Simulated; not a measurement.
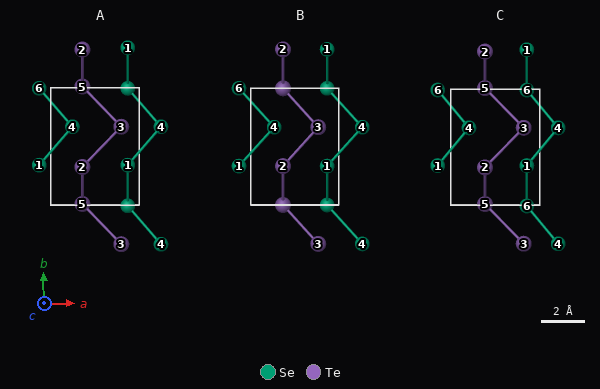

3 geometries from one relaxation of a crystal of TeSe (set up in P2), in shuffled order. A ball-and-stick model of the cell of the calculation, seen along the c axis.

Case: 3 of 6 Se sites taken by Te, cell and atoms relaxed.

Computed with an electronic-structure code, DFT PBE+D3(BJ), scalar-relativistic, plane waves, PAW. (plane-wave cutoff 420 eV; k-point mesh 8 × 6 × 6; occupations gaussian; smearing width 0.1 eV; no spin polarisation; cell and atoms relaxed; force threshold 0.015 eV/Å; at most 60 steps)

> Order the frames from highest to lowest energy.

B, A, C. They are steps 0, 1, 6, at +110 meV per atom, +13.1 meV per atom relative to the last. Se4 moves most relative to the cell: 0.26 Å along −a. Largest moves by element: Se 0.26 Å, Te 0.22 Å. The volume changes by −0.2 %, with a 4.192 → 4.241 Å (+1.2 %), b 5.550 → 5.513 Å (−0.7 %), c 7.260 → 7.206 Å (−0.8 %), α 90.0° → 90.1°. Near-neighbour distances that change, for instance: Te2–Te3 2.675 → 2.866 Å, Se1–Se4 2.675 → 2.491 Å, Te2–Te5 2.675 → 2.838 Å, Se1–Se6 2.675 → 2.587 Å. Among the angles between lasting bonds that change: Te2–Te5–Te3 102.5° → 95.4°, Se1–Se6–Se4 102.5° → 107.5°, Se1–Se4–Se6 102.5° → 106.6°. The space group stays P2 (No. 3). Over 5 accepted moves (6 points after the start) the energy falls by 110 meV per atom. Largest force component: 2 eV/Å at the start, 0.011 eV/Å at the end. The pressure goes from 1.52 to 0.01 GPa. At 1 point the geometry stayed and the basis and grid were re-selected for the new cell (energy shift of less than 0.05 meV per atom at most each time).

Timing: the PBE+D3(BJ) cell relaxation behind this (6 atoms in its input) took 5.7 min of wall time on one thread of Intel Xeon 6975P-C (Granite Rapids), with a peak memory of 0.94 GiB. Launch command: `dft run input.yaml --threads 1 --pin off --max-ram 2560MiB --backend cpu --events-out ev --progress --plain --runs-dir out`. The host was shared, so the time is rough. The program was a development build.
